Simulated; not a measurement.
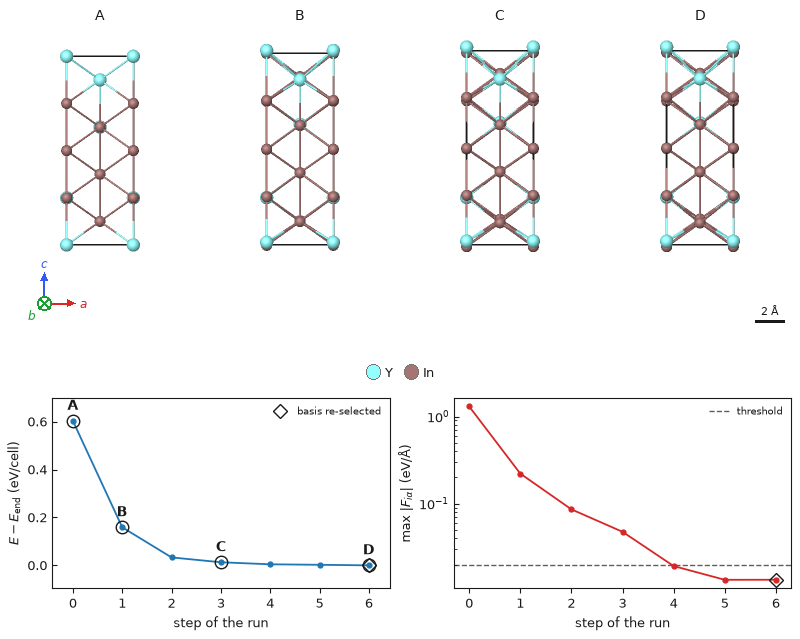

Frames of a relaxation of an interface cell of composition YIn₃, marked on the history of the run. The picture is a ball-and-stick view of the cell of the calculation, seen along the b axis.

Case: antiphase boundary on (1 1 0), shift by [0.5, 0, 0.5] of the cube.

Computed with an electronic-structure code, DFT PBE, scalar-relativistic, plane waves, PAW.

Input
```yaml
crystal:
  lattice:
    - [4.6517672542, 0.0, 0.0]
    - [0.0, 6.5785923399, 0.0]
    - [0.0, 0.0, 13.1571846798]
  atoms:
    - { symbol: "Y", position: [0.0, 0.0, 0.0] }
    - { symbol: "Y", position: [0.0, 0.5, 0.25] }
    - { symbol: In, position: [0.5, 0.25, 0.125] }
    - { symbol: In, position: [0.5, 0.75, 0.375] }
    - { symbol: In, position: [0.5, 0.75, 0.125] }
    - { symbol: In, position: [0.5, 0.25, 0.375] }
    - { symbol: In, position: [0.0, 0.5, 0.5] }
    - { symbol: In, position: [0.0, 0.0, 0.25] }
    - { symbol: In, position: [0.0, 1.0, 0.5] }
    - { symbol: In, position: [0.0, 0.5, 0.75] }
    - { symbol: In, position: [0.5, 0.25, 0.625] }
    - { symbol: In, position: [0.5, 0.75, 0.875] }
    - { symbol: "Y", position: [0.5, 0.75, 0.625] }
    - { symbol: "Y", position: [0.5, 0.25, 0.875] }
    - { symbol: In, position: [0.0, 0.5, 0.0] }
    - { symbol: In, position: [0.0, 0.0, 0.75] }
basis:
  ecutwfc: 420
kpoints:
  mp_grid: { grid: [8, 6, 3] }
hamiltonian:
  xc: pbe
scf:
  occupations: { method: gaussian, width: 0.1 }
output:
  forces: true
  stress: true
  eigenvalues: true
  populations: true
  write_density: true
  write_potential: true
  elf: true
  volumetric_format: npy
relax:
  adjacent_minimum: "off"
  f_tol: 0.02
  max_steps: 45
  cell: { fix: [a, b, alpha, beta, gamma], stress_tol: 0.1 }
```

Launched with:
```bash
dft run input.yaml --threads 4 --pin off --max-ram 9216MiB --backend cpu --events-out ev --progress --plain --runs-dir out
```

> Describe the path.

The largest moves relative to the cell, 0.28 Å, are those of Y1 and Y14. Y1 goes along [0 −1 1]. By element the largest moves are Y 0.28 Å, In 0.19 Å. Cell: a unchanged at 4.652 Å, b unchanged at 6.579 Å, c 13.157 → 13.543 Å (+2.9 %). Volume +2.9 %. Among the contacts that change: Y1–Y14 3.289 → 3.703 Å, In3–In6 3.289 → 3.561 Å, In11–In16 3.289 → 3.526 Å, In4–In7 3.289 → 3.091 Å. The energy falls by 0.603 eV per cell of the calculation in 5 accepted moves (6 points after the start). The largest force component goes from 1.3 to 0.013 eV/Å. Pressure: 1.64 GPa at the start and 0.00 GPa at the end. The SCF was repeated once at an unchanged geometry on a basis and grid sized afresh for the cell, which shifted the energy by 2.3 meV per cell of the calculation at most. The run took 6.6 min on 4 threads of Arm Neoverse V1, with other jobs on the host, peak memory 2.4 GiB. Energy changes below include the shifts from bases selected anew. From step 0 to 1: Y atoms move most (0.20 Å), volume +1.7 %, energy −0.444 eV per cell of the calculation. From step 1 to 3: Y and In atoms move most (0.11 Å), volume +1.1 %, energy −0.146 eV per cell of the calculation. From step 3 to 6: In atoms move most (0.09 Å), energy −12.9 meV per cell of the calculation.
